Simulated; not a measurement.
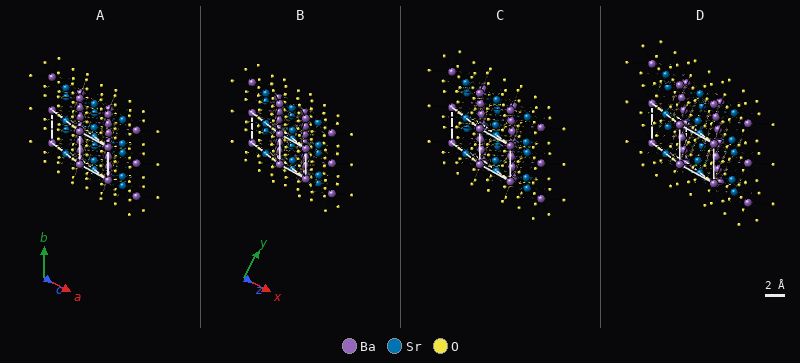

Crystalline BaSrO2 (R-3m): the cell is strained equally along x and y, with the atoms kept at their fractional coordinates. x, y and z are the Cartesian axes of the input. The picture is a ball-and-stick view of the conventional cell (3 times the calculation's cell), repeated 2 × 2 × 1 with one cell outlined, seen along the c axis, with a slight tilt. Lengths and directions refer to the drawn axes.

Computed with an electronic-structure code, DFT PBEsol, scalar-relativistic, plane waves, PAW. Set-up: plane-wave cutoff 420 eV; k-point mesh 9 × 9 × 9; occupations gaussian; smearing width 0.05 eV; no spin polarisation. Energies (free energies at the smearing named) are counted from the cell as listed in its source, which wasn't relaxed.

> Rank the frames from lowest to highest energy.

Lowest first: C (the strain 0.00, 0 meV/atom), A (the strain −0.075, 51 meV/atom), D (the strain 0.1125, 316 meV/atom), B (the strain −0.15, 465 meV/atom). Over the whole scan: of the computed points the lowest is at the strain 0.00, 0 meV/atom. The end points stand at 465 meV/atom (−0.15) and 316 meV/atom (0.1125). The unrelaxed reference is under a pressure of −4.3 GPa, which tilts the curve. The distortion keeps the space group R-3m. At the strain −0.15 the cell of the drawing goes a 3.821 → 3.248 Å, b 3.821 → 3.248 Å.

Time and hardware: 5 of the runs behind this (PBEsol single point; inputs of 4 atoms) took 4.8 to 8.2 s of wall time each (median 6.6 s), on one thread (processor not recorded). The program was a development build.
